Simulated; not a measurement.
System: wurtzite AlN, space group P6_3mc (No. 186), 4 atoms in the cell, relaxed with r2SCAN; a = 3.107 Å, c = 4.979 Å (hexagonal axes). Starting point: PBE, built-in PAW set, no spin polarisation, no spin-orbit coupling, 6×6×4 k mesh, 420 eV cutoff, fixed occupations. Many-body step: G0W0 with empty bands 67, screening cutoff 80 eV and frequency treatment contour deformation.

In PBE the smallest gap over these k points is 4.23 eV, with direct gaps of 4.23 eV at Γ, 6.50 eV at M and 6.69 eV at L.

Q: What does G0W0 give?

A: Over the k points that were corrected, the smallest gap goes from 4.23 eV in PBE (direct at Γ) to 5.67 eV in G0W0 (direct at Γ), a change of +1.44 eV (+34 %). Counted from the valence top, the lowest empty level moves by +1.44 eV at Γ, +1.32 eV at M and +1.28 eV at L; over the 15 points that were corrected the shifts run from +1.09 to +1.63 eV: a spread of 0.54 eV on a mean of 1.39 eV, so one scissor shift doesn't describe this level. Only two empty levels a point were corrected, so a higher one could drop under them. The top filled level also moves against the valence top, by −0.35 eV at K. The quasiparticle weight (renormalisation factor) lies between 0.77 and 0.83 for the top filled and first empty levels.

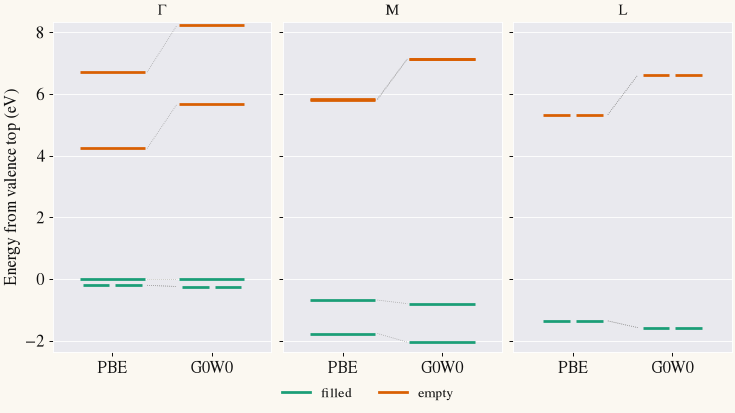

Levels at Γ, M and L in PBE and in G0W0, each set counted from its own valence top. Degenerate partners of corrected states are drawn at the same energy.

| k point | PBE direct gap (eV) | G0W0 direct gap (eV) |
| --- | --- | --- |
| Γ | 4.23 | 5.67 |
| M | 6.50 | 7.93 |
| L | 6.69 | 8.19 |

Bands, cutoffs and mesh are finite, so these values aren't at the basis limit.

Time and hardware: the run behind this (4 atoms in its input) needed 18 s of wall time on 2 threads of Arm Neoverse V2, with a peak memory of 0.3 GiB. Launch command: `dft run input.yaml --threads 2 --pin off --max-ram 3686MiB --backend cpu --events-out ev --progress --plain --runs-dir out`. The host was shared, and the program was a development build.
